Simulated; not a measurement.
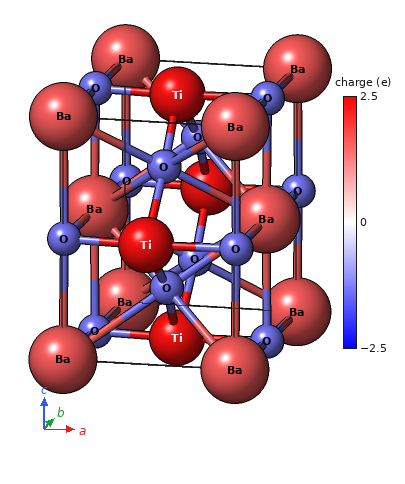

View slightly off an axis, drawn as a ball-and-stick model. One cell (the run's own, in a reduced setting) is framed, with atoms on its boundary repeated. The atoms of this BaTiO$_{3}$ cell are coloured by their Bader charge.

All computed values are from the program, DFT, PAW plane waves, r2SCAN. Settings: a basis cut at 500 eV, k-points about 0.37 Å⁻¹ apart, Fermi-Dirac smearing of 0.1 eV, collinear spins.

Q: Summarise the charge transfer.

A: Most positive: Ti; most negative: O. Charges: about Ba +1.6 e; Ti +2.3 e; O -1.3 e.

Provenance: a structure as deposited in the Crystallography Open Database, scaled to 99.3 % of the listed volume; not relaxed. The program was used for an electronic-structure calculation on it.

Time and hardware: the run behind this (10 atoms in its input) took 67 s (wall time) on 2 threads (processor not recorded). The program was a development build.
